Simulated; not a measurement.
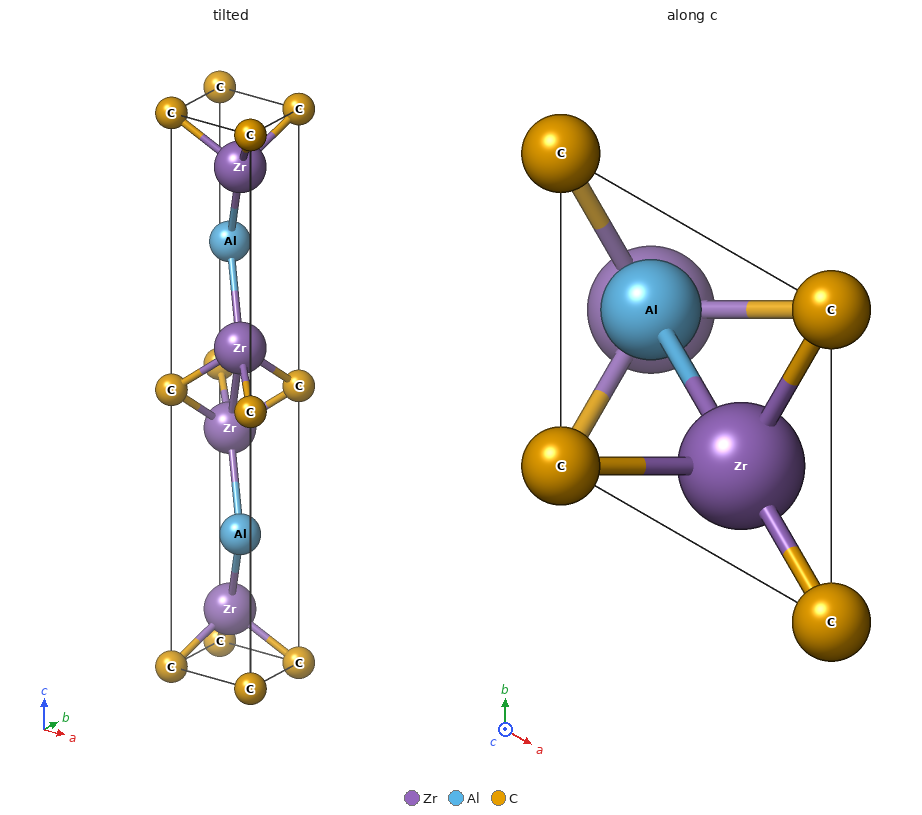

The crystal in a ball-and-stick representation, seen slightly off an axis and along the c axis. One conventional unit cell is framed, with atoms on its boundary repeated. Cell: a = 3.29 Å, b = 3.29 Å, c = 14.52 Å, α = 90.00°, β = 90.00°, γ = 120.00°.

Provenance: a structure listed in the Materials Project. Earlier steps of the study may have refined or changed the cell and positions. The program was used for an electronic-structure calculation on it.

What can be read from this drawing?

The solid is Zr2AlC. The lattice is primitive hexagonal and the space group P6_3/mmc (No. 194). With Z = 2, the cell contains 4 Zr, 2 Al, 2 C. The coordination shell of Zr holds three Zr, three Al and three C (about 3.1 Å to Zr, 3.0 Å to Al, 2.3 Å to C). Al bonds to six Zr at about 3.0 Å. Each C has six Zr in an octahedral arrangement at about 2.3 Å. Not all metal-metal contacts are counted. The bonds build a three-dimensional framework.

Results below were computed with DFT PBEsol, scalar-relativistic, plane waves, PAW; the settings were E_cut = 420 eV, 12×12×4 k-points, Gaussian smearing of 0.1 eV, no spin polarisation.

Is the electronic structure metallic or gapped?

A metal: bands cross the Fermi level.

How are the electrons shared out in a Bader analysis?

Zr +1.40 e; Al -0.76 e; C -2.05 e.

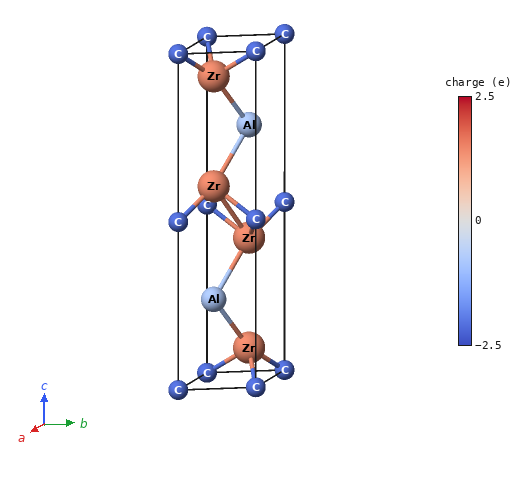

The atoms coloured by those charges. The run's cell of 8 atoms is drawn.

Is this an equilibrium geometry for the method given?

Yes. All forces vanish to within 0.01 eV/Å. The pressure is 0.0 GPa, close to zero.

Cost: a run of the PBEsol single point behind this (8 atoms in its input) took 69 s (wall time) on 2 threads of Arm Neoverse V1, with a peak memory of 0.83 GiB. The command was `dft run input.yaml --threads 2 --pin off --max-ram 5120MiB --backend cpu --events-out ev --progress --plain --runs-dir out`. The host was shared with other jobs. The program was a development build.
